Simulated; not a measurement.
**Single-point calculation of Zr₁₆BO₃₁ (part 2 of 2)**

Continued. System: Zr₁₆BO₃₁ (defect cell, 48 atoms in the cell). Method: DFT PBE, scalar-relativistic, plane waves, PAW, spin-polarised; cutoff 420 eV, 2×2×1 k-mesh, Gaussian smearing of 0.05 eV, collinear spins. The structure derives from an entry of the Crystallography Open Database.

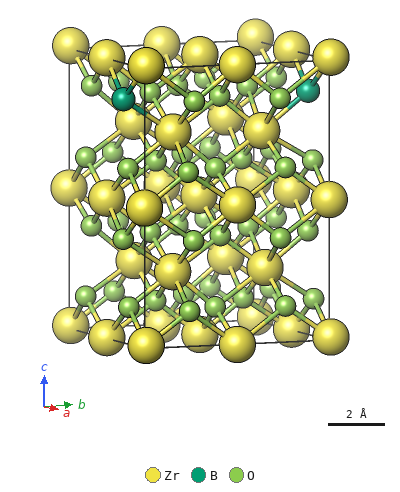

Fig. 1: The input geometry (ball-and-stick view of the cell of the calculation, seen slightly off an axis). An atom can appear more than once, as a periodic image.

## The program's output, continued
```
--- Forces (eV/Å), atoms counted from 1 ---
  atom   1  Zr    -0.02496499     0.00430039    -0.00002622
  atom   2  Zr    -0.01135893    -0.00009284    -0.02402382
  atom   3  Zr     0.01154397     0.00867166     0.00362008
  atom   4  Zr     0.00876316    -0.00019425    -0.01541382
  atom   5  Zr    -0.00102409    -0.00610293    -0.02724606
  atom   6  Zr     0.01888706     0.01485573    -0.00021157
  atom   7  Zr     0.00396934     0.00048690    -0.03107729
  atom   8  Zr    -0.01980650    -0.01133601     0.01056218
  atom   9  Zr     0.00244678     0.02358547     0.06250429
  atom  10  Zr    -0.04629189     0.00148278     0.03516516
  atom  11  Zr     0.01423183     0.02946759     0.01173075
  atom  12  Zr    -0.00842916     0.02606546    -0.01978599
  atom  13  Zr     0.00720798    -0.00893889    -0.02384830
  atom  14  Zr    -0.00183369    -0.03873815     0.00180449
  atom  15  Zr     0.04469111     0.00047581     0.03032270
  atom  16  Zr    -0.01363974    -0.00422531     0.05796145
  atom  17  B      0.00052196    -0.00572616    -0.04447045
  atom  18  O      0.00214004    -0.00626188     0.00263563
  atom  19  O      0.01359052    -0.00728354     0.01429035
  atom  20  O      0.00295042    -0.00566182    -0.00211125
  atom  21  O      0.00448277    -0.00577567     0.00313563
  atom  22  O      0.00492320     0.01020194    -0.00002517
  atom  23  O     -0.01644184     0.00400087     0.01069143
  atom  24  O     -0.00712022     0.00826801    -0.00557736
  atom  25  O     -0.00130522     0.00079449     0.00515869
  atom  26  O      0.00852306    -0.00659862     0.02709489
  atom  27  O      0.01096492    -0.00606889    -0.00327294
  atom  28  O     -0.01283783    -0.00920633     0.01146742
  atom  29  O     -0.00433702    -0.00410621     0.00527505
  atom  30  O     -0.00163024    -0.00343268    -0.00406071
  atom  31  O      0.01137553     0.00376308     0.00186273
  atom  32  O      0.01699683     0.00928492     0.00740855
  atom  33  O     -0.03741474     0.00019837     0.00576691
  atom  34  O      0.02358019     0.00091899     0.00496043
  atom  35  O     -0.01415623    -0.00207069     0.00555667
  atom  36  O     -0.00120885    -0.00682347    -0.00525550
  atom  37  O      0.01282127    -0.00312470     0.01210939
  atom  38  O     -0.01352905    -0.00413291     0.01271188
  atom  39  O      0.00536264     0.00542302    -0.00575217
  atom  40  O      0.00597074    -0.00189671    -0.00732038
  atom  41  O     -0.02538841    -0.00881853    -0.04382704
  atom  42  O      0.02699315     0.01132156    -0.04018158
  atom  43  O     -0.01204161    -0.00616414    -0.01706528
  atom  44  O      0.01571583     0.00035188     0.00054401
  atom  45  O     -0.00162854    -0.01041118    -0.00987320
  atom  46  O     -0.00367334     0.00516161    -0.00004317
  atom  47  O     -0.00512945    -0.00546006    -0.00336717
  atom  48  O      0.00653679     0.00957175    -0.01049772
  max |Σ_I F_I| component: 6.60e-6 eV/Å
--- Band table (eV; the first three rows and the last of 8) ---
  k-point 0 ↑: bands = ["-36.0854", "-36.0652", "-36.0533", "-36.0468", "-36.0352", "-36.0274", "-36.0262", "-36.0157", "-36.0129", "-36.0094", "-35.9853", "-35.9764", "-35.9013", "-35.8944", "-35.7715", "-35.7697", "-14.7185", "-14.6795", "-14.6576", "-14.6475", "-14.6323", "-14.6234", "-14.6220", "-14.4341", "-14.4292", "-14.4277", "-14.4103", "-14.4087", "-14.4072", "-14.3730", "-14.3369", "-14.3358", "-14.3046", "-14.2477", "-14.2458", "-14.2256", "-14.2144", "-14.1931", "-14.1588", "-14.1584",
      "-14.1154", "-14.0876", "-14.0865", "-14.0776", "-14.0651", "-14.0607", "-14.0600", "-14.0480", "-14.0467", "-14.0342", "-14.0297", "-14.0164", "-14.0072", "-13.9877", "-13.9763", "-13.9485", "-13.9470", "-13.9315", "-13.9264", "-13.8965", "-13.8918", "-13.8793", "-13.8519", "-13.8484", "-6.2802", "-5.4483", "-5.3758", "-5.3577", "-5.3339", "-5.3167", "-5.1753", "-5.0924", "-5.0298", "-4.9731", "-4.9722", "-4.9387", "-4.8816", "-4.7949", "-4.7125", "-4.6154",
      "-4.5897", "-4.5849", "-4.5746", "-4.5352", "-4.5325", "-4.5067", "-4.4960", "-4.4627", "-4.3182", "-4.1859", "-4.1734", "-4.1694", "-4.1601", "-4.1534", "-4.0920", "5.9095", "6.0427", "6.0492", "6.3925", "6.6197", "6.7570", "6.7720", "6.9529", "7.0189", "7.1742", "7.1892", "7.1939", "7.2348", "7.2488", "7.2501", "7.3013", "7.3075", "7.3903", "7.4336", "7.4535", "7.4951", "7.5302", "7.5350", "7.7074", "7.7093",
      "7.7384", "7.7494", "7.7905", "7.8306", "7.9131", "7.9803", "8.0970", "8.1179", "8.6171", "8.6524", "8.6729", "8.6929", "8.8178", "8.8609", "8.8623", "8.8997", "8.9104", "8.9525", "8.9839", "8.9997", "9.0562", "9.0855", "9.1181", "9.1546", "9.1688", "9.1874", "9.2030", "9.3169", "9.3698", "9.3814", "9.3833", "9.4084", "9.5101", "9.5744", "9.6637", "9.7207", "9.9097", "9.9172", "9.9975", "9.9977",
      "10.0124", "10.0303", "10.0459", "10.0965", "10.1715", "10.2004", "10.2661", "10.2973", "10.3083", "10.3904", "10.3992", "10.4678", "10.5184", "10.5236", "10.6495", "10.6523", "10.7709", "10.8478", "10.8635", "10.8716", "10.9244", "10.9949", "11.0167", "11.0588", "11.1156", "11.1189", "11.1627", "11.2355", "11.2401", "13.1849", "13.2434", "13.3720", "15.3480", "15.8488", "15.8762", "15.8860", "15.8970", "15.9119", "16.0459", "16.0532",
      "16.0613", "16.0919", "16.1193", "16.1490", "16.1532", "16.1716", "16.1866", "16.2433", "16.3749"]
  k-point 1 ↑: bands = ["-36.0800", "-36.0668", "-36.0564", "-36.0451", "-36.0344", "-36.0276", "-36.0250", "-36.0159", "-36.0139", "-36.0115", "-35.9858", "-35.9764", "-35.9013", "-35.8944", "-35.7720", "-35.7697", "-14.6396", "-14.5810", "-14.5689", "-14.5651", "-14.5562", "-14.5479", "-14.5247", "-14.5007", "-14.4996", "-14.4815", "-14.4679", "-14.4548", "-14.4440", "-14.4111", "-14.3240", "-14.3049", "-14.2508", "-14.2461", "-14.2327", "-14.2228", "-14.2074", "-14.1976", "-14.1871", "-14.1443",
      "-14.1415", "-14.1136", "-14.1082", "-14.0905", "-14.0816", "-14.0755", "-14.0651", "-14.0591", "-14.0497", "-14.0446", "-14.0338", "-14.0305", "-14.0205", "-14.0064", "-13.9972", "-13.9745", "-13.9663", "-13.9535", "-13.9353", "-13.9280", "-13.9172", "-13.9078", "-13.8888", "-13.8506", "-5.8274", "-5.7371", "-5.3246", "-5.2754", "-5.2522", "-5.1693", "-5.0475", "-5.0186", "-4.9966", "-4.9467", "-4.8749", "-4.8341", "-4.7831", "-4.7733", "-4.7334", "-4.7070",
      "-4.6762", "-4.6410", "-4.5883", "-4.5120", "-4.4834", "-4.4398", "-4.4240", "-4.3924", "-4.3875", "-4.3685", "-4.3458", "-4.3342", "-4.3297", "-4.3274", "-4.2930", "5.8528", "6.5984", "6.6603", "6.7007", "6.7494", "6.8429", "6.8944", "7.0294", "7.0485", "7.0702", "7.1170", "7.1886", "7.1958", "7.2179", "7.2426", "7.2652", "7.2713", "7.3185", "7.3959", "7.5061", "7.5235", "7.5448", "7.6407", "7.8061", "7.8508",
      "7.8653", "7.9135", "7.9258", "7.9374", "7.9865", "8.0373", "8.0922", "8.1248", "8.1345", "8.1956", "8.2689", "8.3057", "8.3582", "8.3636", "8.3871", "8.4440", "8.4793", "8.6003", "8.7358", "8.7530", "8.7919", "8.8548", "8.9302", "9.0590", "9.3409", "9.3889", "9.4455", "9.4659", "9.5283", "9.5917", "9.6349", "9.6870", "9.7304", "9.7920", "9.9117", "9.9378", "10.0872", "10.1235", "10.1367", "10.1495",
      "10.1706", "10.1928", "10.1984", "10.2298", "10.2412", "10.2646", "10.3114", "10.3222", "10.3846", "10.3974", "10.4260", "10.4820", "10.5041", "10.5271", "10.5520", "10.5887", "10.6339", "10.6801", "10.7176", "10.7803", "10.8344", "10.8464", "10.8583", "10.9111", "10.9185", "11.0080", "11.0414", "11.1338", "11.1701", "13.1056", "13.1770", "13.2472", "15.8378", "15.8632", "15.9170", "15.9749", "15.9910", "16.0223", "16.1204", "16.1292",
      "16.1703", "16.1896", "16.2351", "16.2590", "16.2805", "16.3074", "16.3197", "16.3542", "16.3597"]
  k-point 2 ↑: bands = ["-36.0804", "-36.0666", "-36.0529", "-36.0492", "-36.0350", "-36.0269", "-36.0232", "-36.0165", "-36.0142", "-36.0116", "-35.9863", "-35.9760", "-35.9012", "-35.8944", "-35.7720", "-35.7698", "-14.6394", "-14.5817", "-14.5686", "-14.5658", "-14.5551", "-14.5483", "-14.5243", "-14.5006", "-14.4999", "-14.4814", "-14.4676", "-14.4541", "-14.4442", "-14.4114", "-14.3247", "-14.3051", "-14.2513", "-14.2463", "-14.2326", "-14.2234", "-14.2074", "-14.1964", "-14.1863", "-14.1444",
      "-14.1416", "-14.1140", "-14.1088", "-14.0906", "-14.0820", "-14.0753", "-14.0647", "-14.0599", "-14.0500", "-14.0447", "-14.0340", "-14.0292", "-14.0208", "-14.0065", "-13.9971", "-13.9752", "-13.9659", "-13.9525", "-13.9346", "-13.9273", "-13.9188", "-13.9083", "-13.8884", "-13.8502", "-5.8276", "-5.7370", "-5.3260", "-5.2741", "-5.2523", "-5.1690", "-5.0471", "-5.0207", "-4.9952", "-4.9458", "-4.8752", "-4.8343", "-4.7817", "-4.7724", "-4.7337", "-4.7091",
      "-4.6768", "-4.6417", "-4.5896", "-4.5101", "-4.4843", "-4.4386", "-4.4238", "-4.3926", "-4.3875", "-4.3674", "-4.3455", "-4.3342", "-4.3323", "-4.3265", "-4.2927", "5.8524", "6.5983", "6.6607", "6.7006", "6.7507", "6.8449", "6.8927", "7.0287", "7.0478", "7.0718", "7.1172", "7.1888", "7.1973", "7.2168", "7.2420", "7.2618", "7.2725", "7.3201", "7.3947", "7.5073", "7.5230", "7.5445", "7.6411", "7.8072", "7.8509",
      "7.8639", "7.9132", "7.9244", "7.9383", "7.9870", "8.0382", "8.0887", "8.1251", "8.1372", "8.1951", "8.2666", "8.3054", "8.3571", "8.3657", "8.3862", "8.4441", "8.4788", "8.6015", "8.7368", "8.7542", "8.7945", "8.8542", "8.9300", "9.0565", "9.3405", "9.3913", "9.4454", "9.4653", "9.5300", "9.5908", "9.6346", "9.6864", "9.7275", "9.7927", "9.9108", "9.9409", "10.0878", "10.1222", "10.1358", "10.1499",
      "10.1703", "10.1918", "10.1981", "10.2322", "10.2420", "10.2637", "10.3126", "10.3205", "10.3862", "10.3984", "10.4223", "10.4868", "10.5030", "10.5291", "10.5532", "10.5864", "10.6356", "10.6803", "10.7161", "10.7812", "10.8332", "10.8423", "10.8584", "10.9104", "10.9167", "11.0075", "11.0433", "11.1335", "11.1707", "13.1088", "13.1744", "13.2497", "15.8384", "15.8647", "15.9179", "15.9743", "15.9893", "16.0212", "16.1203", "16.1321",
      "16.1672", "16.1934", "16.2356", "16.2613", "16.2757", "16.3065", "16.3228", "16.3541", "16.3603"]
  k-point 3 ↓: bands = ["-36.0747", "-36.0643", "-36.0516", "-36.0418", "-36.0285", "-36.0262", "-36.0200", "-36.0151", "-36.0119", "-36.0085", "-35.9779", "-35.9671", "-35.8384", "-35.8316", "-35.6456", "-35.6432", "-14.5366", "-14.4837", "-14.4776", "-14.4715", "-14.4714", "-14.4695", "-14.4473", "-14.4390", "-14.4222", "-14.4152", "-14.4097", "-14.4002", "-14.3913", "-14.3863", "-14.3853", "-14.3240", "-14.3046", "-14.3035", "-14.2869", "-14.2533", "-14.2379", "-14.2140", "-14.2090", "-14.1974",
      "-14.1883", "-14.1715", "-14.1492", "-14.1375", "-14.1052", "-14.0921", "-14.0730", "-14.0446", "-14.0261", "-14.0241", "-14.0076", "-14.0057", "-13.9903", "-13.9468", "-13.9387", "-13.9337", "-13.9161", "-13.9013", "-13.8580", "-13.8434", "-13.8226", "-13.8212", "-13.7354", "-13.6817", "-5.3825", "-5.3704", "-5.2789", "-5.2116", "-5.0768", "-5.0265", "-5.0163", "-5.0058", "-4.9700", "-4.9632", "-4.9258", "-4.7996", "-4.6941", "-4.6904", "-4.6785", "-4.6007",
      "-4.5861", "-4.5597", "-4.5435", "-4.5406", "-4.5323", "-4.5221", "-4.5033", "-4.4895", "-4.4714", "-4.4562", "-4.4530", "-4.4322", "-4.4139", "-4.4002", "-4.3888", "6.9204", "6.9565", "7.0117", "7.0397", "7.0536", "7.0539", "7.0672", "7.0917", "7.1442", "7.1942", "7.2221", "7.2452", "7.2460", "7.2753", "7.2807", "7.2956", "7.3781", "7.4127", "7.4309", "7.4377", "7.4538", "7.4832", "7.5748", "7.6382", "7.7181",
      "7.8102", "7.8459", "7.8922", "7.9402", "8.0539", "8.0847", "8.2296", "8.2449", "8.2914", "8.3130", "8.3150", "8.3903", "8.5964", "8.5988", "8.6134", "8.6671", "8.7313", "8.8432", "8.8802", "8.9100", "9.0179", "9.0858", "9.1161", "9.1454", "9.1561", "9.1659", "9.2164", "9.2198", "9.2524", "9.2618", "9.3450", "9.3996", "9.4210", "9.4421", "9.4951", "9.5279", "9.5687", "9.5887", "9.6740", "9.8221",
      "9.8294", "9.8593", "9.8647", "9.9606", "9.9697", "9.9796", "10.2605", "10.2884", "10.4212", "10.5068", "10.5483", "10.7970", "10.8290", "10.8316", "10.9057", "10.9173", "11.0159", "11.0269", "11.0642", "11.0971", "11.1415", "11.1447", "11.2143", "11.2415", "11.2437", "11.2632", "11.2674", "11.2836", "11.2960", "14.3176", "14.5037", "14.5459", "15.7588", "15.7929", "15.8410", "15.8613", "15.9300", "15.9705", "16.0977", "16.1088",
      "16.1154", "16.1697", "16.2002", "16.2382", "16.4208", "16.4431", "16.4805", "16.5179", "16.5445"]
--- Löwdin populations: 48 sites ---
  site symbol       q [e]    m [muB]
     0     Zr     10.6751     0.2403
     1     Zr     10.5424     0.0093
     2     Zr     10.6747     0.2405
     3     Zr     10.5423     0.0092
     4     Zr     10.5551     0.0022
     5     Zr     10.5534     0.0022
     6     Zr     10.5551     0.0022
     7     Zr     10.5530     0.0022
     8     Zr     10.6188     0.1167
     9     Zr     10.5546     0.0150
    10     Zr     10.5486     0.0082
    11     Zr     10.5612     0.0052
    12     Zr     10.5621     0.0051
    13     Zr     10.5495     0.0082
    14     Zr     10.5536     0.0147
    15     Zr     10.6188     0.1172
    16      B      3.5589     1.5927
    17      O      6.6712     0.0097
    18      O      6.6604     0.0068
    19      O      6.6708     0.0042
    20      O      6.6673     0.0006
    21      O      6.6700     0.0077
    22      O      6.6594     0.0069
    23      O      6.6711     0.0042
    24      O      6.6460     0.0668
    25      O      6.6538     0.0499
    26      O      6.6768     0.0004
    27      O      6.6553     0.0526
    28      O      6.6714     0.0014
    29      O      6.6746     0.0018
    30      O      6.6766     0.0004
    31      O      6.6551     0.0523
    32      O      6.6553     0.0637
    33      O      6.6549     0.0648
    34      O      6.6598     0.0691
    35      O      6.6685     0.0005
    36      O      6.6755     0.0018
    37      O      6.6762     0.0018
    38      O      6.6687     0.0006
    39      O      6.6595     0.0688
    40      O      6.6624     0.0066
    41      O      6.6623     0.0066
    42      O      6.6778     0.0006
    43      O      6.6645     0.0091
    44      O      6.6750     0.0051
    45      O      6.6748     0.0051
    46      O      6.6651     0.0095
    47      O      6.6781     0.0006
  spilling = 0.004106 (of n_electrons = 381.000000)
--- Band densities, each state counted as filled ---
  window                                       electrons  max residual (eV)  cut levels
  e_range: [-1.05, -0.44]            3.000000 + 0.000000             1.4e-6           0
  e_range: [0.44, 1.05]              0.000000 + 3.000000             1.5e-6           0
  e_range: [0.42, 0.75]              0.000000 + 3.000000             1.5e-6           0
  e_range: [-0.76, -0.42]            3.000000 + 0.000000             1.4e-6           0
```

## Results in brief

```csv
quantity,value
outcome,converged
electrons treated,381
free energy,−84762.8889 eV
Fermi energy,13.837 eV
gap on the k-point mesh,0.90 eV
net moment of the cell,3.00 μB
integrated absolute moment,3.03 μB
largest force (length of the vector),0.067 eV/Å
hardware,"4 threads of Arm Neoverse V1, 24 GiB of memory available, shared host"
wall time,94 s (CPU time 6.2 min)
peak memory,3 GiB
```

## Notes

Notes on the run: no lower state was ruled out.
